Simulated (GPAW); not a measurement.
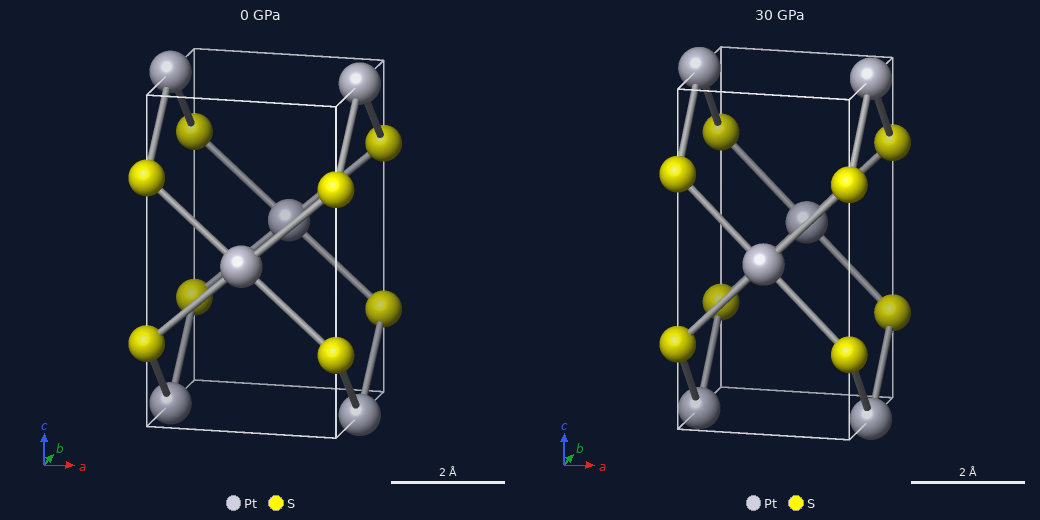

PtS, space group P4₂/mmc (No. 131), relaxed (cell and atoms) under a series of hydrostatic pressures; the conventional cell is drawn at the lowest and the highest, to one scale (sticks follow a distance rule). The start was a structure listed in the Materials Project. It needn't be the stable form of this composition.

Alike in all runs: GPAW 26.7.0; functional PBEsol; potentials PAW data sets generated in the run's folder for this functional; cutoff 600 eV; k mesh 5 × 5 × 3 on the run's cell of 4 atoms; occupations fermi-dirac, width 0.05 eV; no spin polarisation; no spin-orbit coupling.

| pressure (GPa) | volume (Å³/atom) | a (Å) | c (Å) |
| --- | --- | --- | --- |
| -0.1 | 18.309 | 3.471 | 6.080 |
| 1.9 | 18.042 | 3.444 | 6.084 |
| 5.0 | ? | ? | ? |
| 9.9 | 17.130 | 3.349 | 6.108 |
| 20.0 | 16.211 | 3.244 | 6.162 |
| 29.9 | 15.448 | 3.147 | 6.239 |

Question: Fit a third-order Birch-Murnaghan equation to the rows given and use it to fill in the volume that is left out.

Answer: The fit gives V0 = 18.29 Å³/atom, B0 = 139 GPa and B0′ = 3.0, which puts the volume at 5.0 GPa at 17.68 Å³/atom. The run gave volume 17.671 Å³/atom; a 3.407 Å; c 6.090 Å.

Question: Which axis yields most up to 30 GPa?

Answer: The a axis: a −9.3 %, c +2.6 %, against −15.6 % in volume.

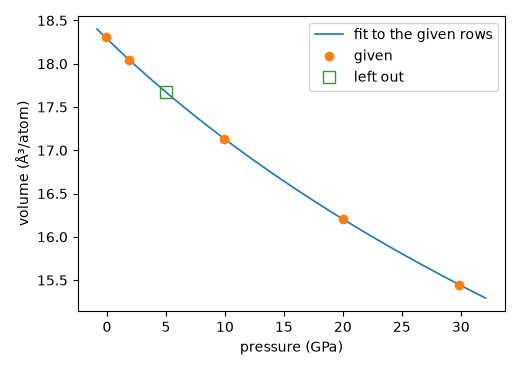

Volume against pressure, with the fit. The structure was kept in its own symmetry, so a change to another phase within this range wouldn't be seen. The gaps aren't listed, since this mesh can miss the band edges.

Caveat: the grids may change between steps; spin-orbit coupling is left out, which matters for Pt, if less for volumes and forces than for levels.

Run times: 6 timed runs behind this (PBEsol cell relaxation; inputs of 4 atoms) took 5 to 8.6 min of wall time each (median 7.2 min), on one thread of AMD EPYC 7571. The hosts were shared with other jobs.
